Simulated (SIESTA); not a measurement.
**TiO2: 6 runs along one coordinate**

System: TiO2 (C2/m, 12 atoms in the cell).
Method: Kohn-Sham DFT of a periodic cell, LDA, PseudoDojo 0.4 standard, converted to PSML, no spin polarisation (SIESTA 5.4.2).

The 6 runs differ only in the geometry, by an even scaling of the cell at fixed fractional positions. The structure derives from a Materials Project entry.

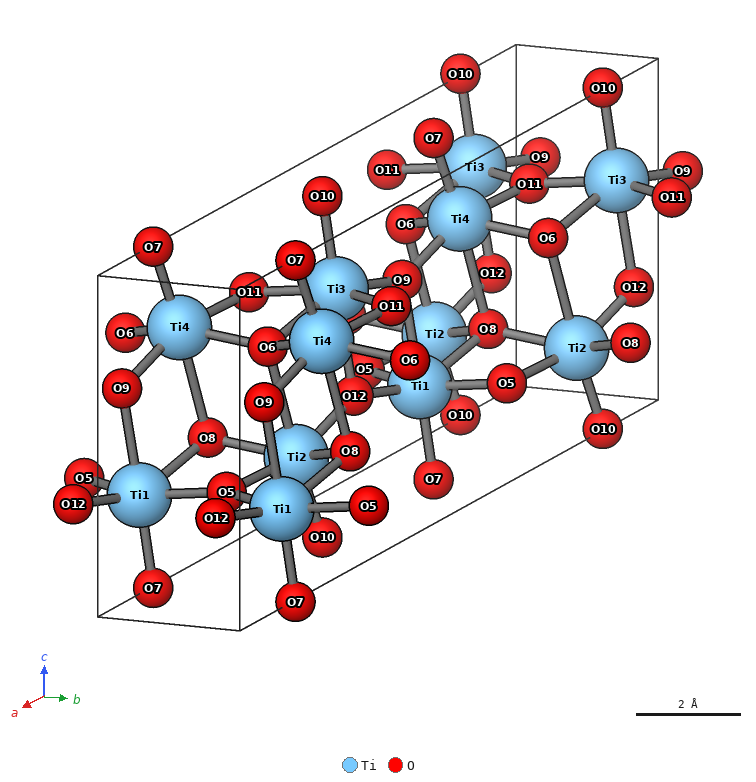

Figure 1. The structure of run 4 (ball-and-stick view of the cell 2 times as large as that of the calculation, set on its symmetry axes, seen at an oblique angle; bonded neighbours outside the cell are drawn too; atoms are numbered from 1 in the order of the input). An atom can appear more than once, as a periodic image.

**Input of run 4**
```
SystemName                      TiO2
SystemLabel                     TiO2
NumberOfSpecies                 2
NumberOfAtoms                   12
%block ChemicalSpeciesLabel
  1  22 Ti
  2   8 O
%endblock ChemicalSpeciesLabel

LatticeConstant                 1.0 Ang
%block LatticeVectors
     6.1535771931    -1.8834685000     0.0000000000
     6.1535771931     1.8834685000     0.0000000000
    -1.9283261078     0.0000000000     6.3289668713
%endblock LatticeVectors
AtomicCoordinatesFormat         Fractional
%block AtomicCoordinatesAndAtomicSpecies
     0.9000710000     0.9000710000     0.2896020000  1  Ti
     0.1952860000     0.1952860000     0.2837620000  1  Ti
     0.0999290000     0.0999290000     0.7103980000  1  Ti
     0.8047140000     0.8047140000     0.7162380000  1  Ti
     0.3619310000     0.3619310000     0.2933970000  2  O
     0.2634885000     0.2634885000     0.6525000000  2  O
     0.8671885000     0.8671885000     0.9952910000  2  O
     0.7365115000     0.7365115000     0.3475000000  2  O
     0.9416475000     0.9416475000     0.6300210000  2  O
     0.1328115000     0.1328115000     0.0047090000  2  O
     0.6380690000     0.6380690000     0.7066030000  2  O
     0.0583525000     0.0583525000     0.3699790000  2  O
%endblock AtomicCoordinatesAndAtomicSpecies

%block kgrid.MonkhorstPack
    6   0   0  0.0
    0   6   0  0.0
    0   0   3  0.0
%endblock kgrid.MonkhorstPack
XC.Functional                   LDA
XC.Authors                      PW92
PAO.BasisSize                   DZP
PAO.EnergyShift                 0.003 Ry
Mesh.Cutoff                     800 Ry
OccupationFunction              FD
ElectronicTemperature           0.05 eV
MaxSCFIterations                120
SCF.MustConverge                false
SCF.Mixer.Method                Pulay
SCF.Mixer.Weight                0.25
SCF.Mixer.History               8
SCF.DM.Tolerance                5.0e-05
SCF.H.Tolerance                 1.0e-03 eV
WriteForces                     true
Charge.Mulliken                 end
%block PAO.Basis
  Ti 5
  n=3 0 2
    3.157 0.000
  n=4 0 2
    8.686 0.000
  n=3 1 2
    3.575 0.000
  n=4 1 1
    8.686
  n=3 2 2
    6.229 0.000
%endblock PAO.Basis
```

Command:
```bash
siesta TiO2.fdf > TiO2.out 2>&1
```

Lattice vectors (Å) and fractional positions of run 4:
```
   6.153577   -1.883468    0.000000
   6.153577    1.883468    0.000000
  -1.928326    0.000000    6.328967
Ti  0.900071  0.900071  0.289602
Ti  0.195286  0.195286  0.283762
Ti  0.099929  0.099929  0.710398
Ti  0.804714  0.804714  0.716238
O   0.361931  0.361931  0.293397
O   0.263489  0.263489  0.652500
O   0.867189  0.867188  0.995291
O   0.736511  0.736511  0.347500
O   0.941648  0.941647  0.630021
O   0.132812  0.132811  0.004709
O   0.638069  0.638069  0.706603
O   0.058353  0.058352  0.369979
```

Run 2 differs from it as follows:
```diff
-     6.1535771931    -1.8834685000     0.0000000000
-     6.1535771931     1.8834685000     0.0000000000
-    -1.9283261078     0.0000000000     6.3289668713
+     6.0704105496    -1.8580131025     0.0000000000
+     6.0704105496     1.8580131025     0.0000000000
+    -1.9022644521     0.0000000000     6.2434298064
```

**Results, with one run withheld**

| run | volume per atom (Å³) | free energy per atom, from the lowest run given (meV) | pressure (GPa) | gap on the mesh (eV) |
| --- | --- | --- | --- | --- |
| 1 | 11.492 | 0.00 | 4.17 | 2.81 |
| 2 | 11.737 | ? | ? | ? |
| 3 | 11.981 | 1.56 | −4.86 | 2.67 |
| 4 | 12.226 | 11.97 | −8.70 | 2.61 |
| 5 | 12.470 | 27.92 | −12.14 | 2.55 |
| 6 | 12.715 | 48.84 | −15.21 | 2.48 |

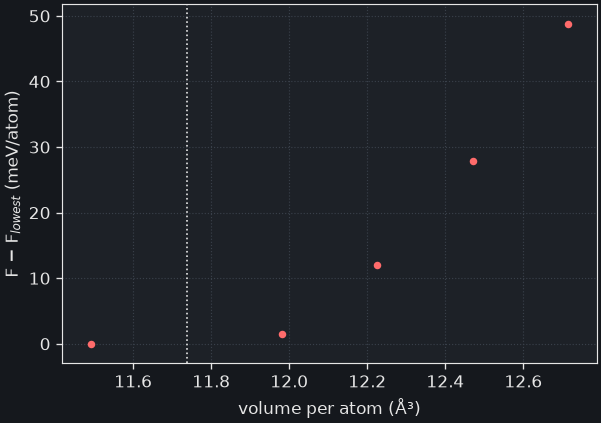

Figure 2. Free energy per atom of the runs given; the dotted line marks run 2.

What should run 2 give?

A cubic polynomial in V^(−2/3) (the Birch–Murnaghan form), fitted to the 5 runs given, misses them by at most 0.02 meV per atom. With x = V^(−2/3) − 0.18906 Å⁻², it reads F = 8.8313 − 4691.7 x + 4.7357e+05 x² + 4.2623e+05 x³ (meV per atom). At run 2 it gives −2.68 meV per atom, and the run itself gives −2.66. The slope of the fit gives a pressure −dF/dV of −0.60 GPa there, and the run prints −0.59 GPa. The fit has its minimum at 11.705 Å³ per atom, where V d²F/dV² gives 220 GPa. Cell shape and fractional positions are held, so this is the stiffness under even scaling; the relaxed bulk modulus wasn't computed. The gap on the mesh goes, without turning, from 2.81 eV in run 1 to 2.48 eV in run 6; run 2 has 2.74 eV. These are gaps of this functional on this mesh, which can miss the band edges; they aren't the measured gap.

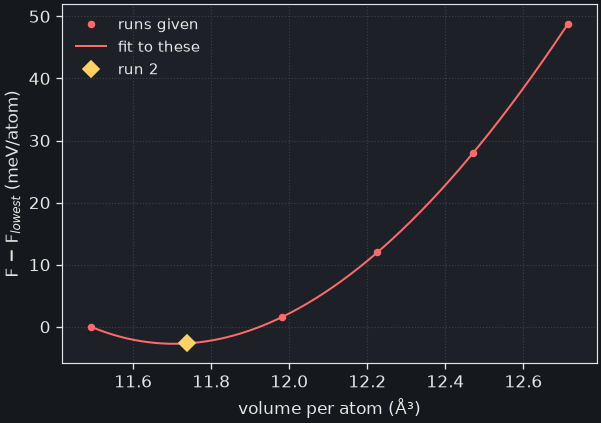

Figure 3. The fit and the withheld run.

**Some lines of the output (run 2)**
```
[...]
outcell: Cell volume (Ang**3)        :    140.8381
stepf: Fermi-Dirac step function
siesta: Etot    =    -10026.745855
siesta: FreeEng =    -10026.745855
        iscf     Eharris(eV)        E_KS(eV)     FreeEng(eV)     dDmax    Ef(eV) dHmax(eV)
siesta: E_KS(eV) =           -10069.9700
siesta: E_KS - E_eggbox =    -10069.9700
siesta: Etot    =    -10069.969953
siesta: FreeEng =    -10069.969953
siesta:         Fermi =      -7.552129
siesta: Cell volume =        140.838070 Ang**3
    Orbital volume contribution        =           8.199975 eV
```

Notes: Points of doubt noted for this run: mulliken charges of long orbitals. With a small basis of atomic orbitals these values can differ much from converged plane-wave results.

Run times: 6 timed runs behind this (LDA single point; inputs of 12 atoms) took 6 to 7.2 min of wall time each (median 6.6 min), on one thread of Intel Xeon Platinum 8488C (Sapphire Rapids). Launch command of the longest: `siesta < TiO2.fdf > TiO2.out 2>&1`. The hosts were shared with other jobs, which can slow a run.
